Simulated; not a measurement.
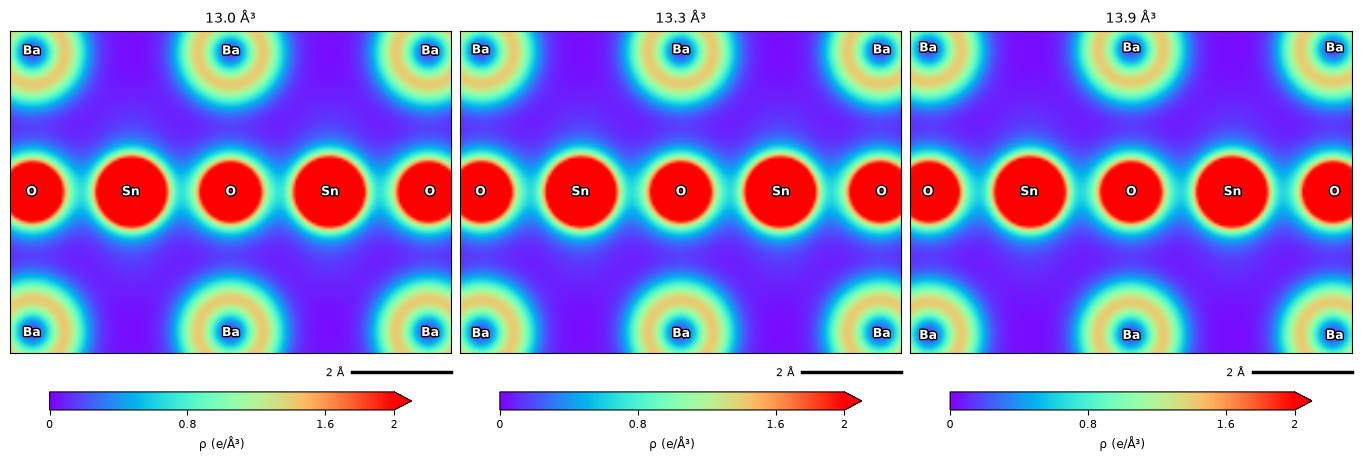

BaSnO3. The valence pseudo-density of cells scaled evenly to different volumes (given per atom above each panel), on the (011̄) plane of each (indices in the axes of the cell below), at one length scale and on one colour scale.

The calculation used an electronic-structure code Kohn-Sham DFT of a periodic cell, rPW86-PBE, built-in PAW.

Core electrons are frozen (PAW), and the valence fields are smoothed inside the atomic spheres.

The largest cell:

```
Ba Sn O
1.0
     4.10850    0.00000    0.00000
     0.00000    4.10850    0.00000
     0.00000    0.00000    4.10850
Ba Sn O
1 1 3
Direct
  0.50000 0.50000 0.50000
  0.00000 0.00000 0.00000
  0.00000 0.00000 0.50000
  0.00000 0.50000 0.00000
  0.50000 0.00000 0.00000
```

| volume (Å³/atom) | Sn–O contact in the plane (Å) | ρ at its midpoint (e/Å³) | pressure (GPa) | gap on the mesh (eV) | 
| --- | --- | --- | --- | --- |
| 13.04 | 2.012 | 0.709 | 25.8 | 1.97 | 
| 13.32 | 2.026 | 0.688 | 21.0 | 1.68 | 
| 13.59 | 2.040 | ? | ? | ? | 
| 13.87 | 2.054 | 0.649 | 12.7 | 1.13 | 

> What values belong in the row with question marks?

Over the known rows ln ρ falls by 2.10 per Å of Sn–O distance (a least-squares line), which gives 0.668 e/Å³ at 2.040 Å; the calculation gives 0.668 e/Å³. For the pressure, a straight line in volume between the neighbouring rows gives 16.9 GPa; the calculation gives 16.6, lower because pressure rises ever faster on compression. For the gap on the mesh, a straight line in volume between the neighbouring rows gives 1.41 eV; the calculation gives 1.40.

Run times: 4 timed runs behind this (rPW86-PBE single point; inputs of 5 atoms) needed 3.4 to 3.8 s of wall time each, on 2 threads of Arm Neoverse N1. Launch command: `dft run input.yaml --threads 2 --pin off --max-ram 5120MiB --backend cpu --events-out ev --progress --plain --runs-dir out`. The hosts were shared, so the times are rough. The program was a development build.
